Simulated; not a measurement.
Input

```
crystal:
  lattice:
    - [-2.509152315, 2.66334249, 1.436947]
    - [2.509152315, -2.66334249, 1.436947]
    - [2.482643685, 2.63838351, -1.436947]
  atoms:
    - { symbol: Ge, position: [0.314057, 0.064057, 0.25] }
    - { symbol: Ge, position: [0.685943, 0.935943, 0.75] }
hamiltonian:
  xc: pbe
  pseudopotentials: { kind: paw }
kpoints:
  mp_grid: { grid: [11, 11, 11] }
scf:
  occupations: { method: fermi_dirac, width: 0.05 }
output:
  forces: true
  stress: true
  eigenvalues: true
  write_density: true
  write_potential: true
  elf: true
  volumetric_format: npy
```

Run with:

```sh
dft run input.yaml --threads 2 --pin off --max-ram 5632MiB --backend cpu --events-out ev --progress --plain --runs-dir out
```

Below, planes, directions and counts refer to the conventional cell (a = 7.25 Å, b = 2.87 Å, c = 4.99 Å, α = 90.00°, β = 132.97°, γ = 90.00°).

Space group C2/c; a cell that goes back to a database of computed crystals (as listed there, or changed since), not necessarily the ambient phase.

Theory: Kohn-Sham DFT of a periodic cell, PBE, built-in PAW.

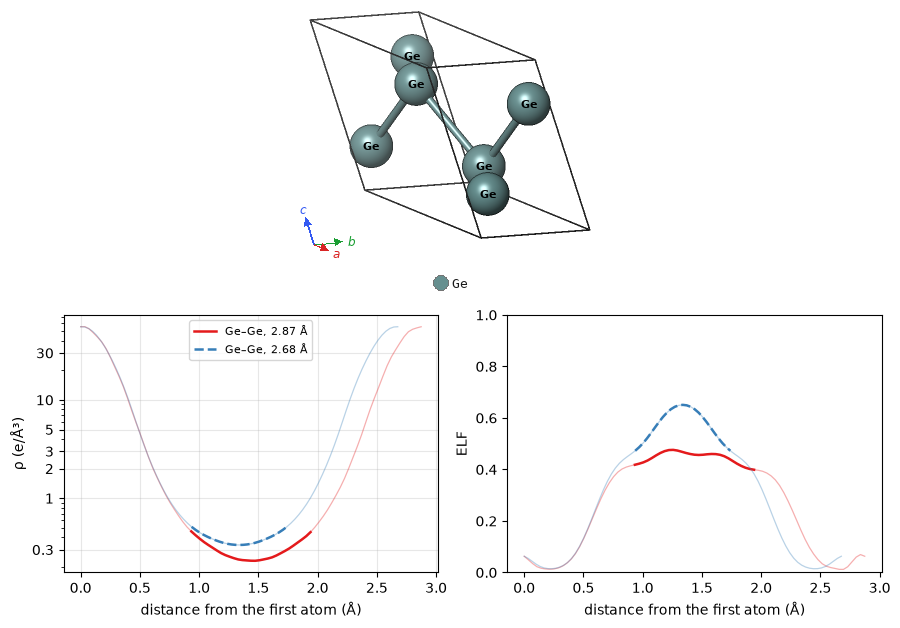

Ge. Valence charge density (pseudo) and electron localisation function along straight lines between neighbouring atoms. Thin, pale parts lie inside the atomic spheres. The structure is drawn too.

The density is the valence pseudo-density of a PAW calculation; it isn't the true density close to the nuclei.

**What can be read from the curves?**

Ge–Ge (2.87 Å): ρ is about 0.23 e/Å³ halfway; the ELF is about 0.45 at the midpoint.
Ge–Ge (2.68 Å): ρ is about 0.34 e/Å³ halfway; the ELF peaks at about 0.65 between the atoms.

The PBE single point behind this (2 atoms in its input) took 12 s of wall time on 2 threads of Intel Xeon at 2.7 GHz, with a peak memory of 0.5 GiB. The host was shared, and the program was a development build.
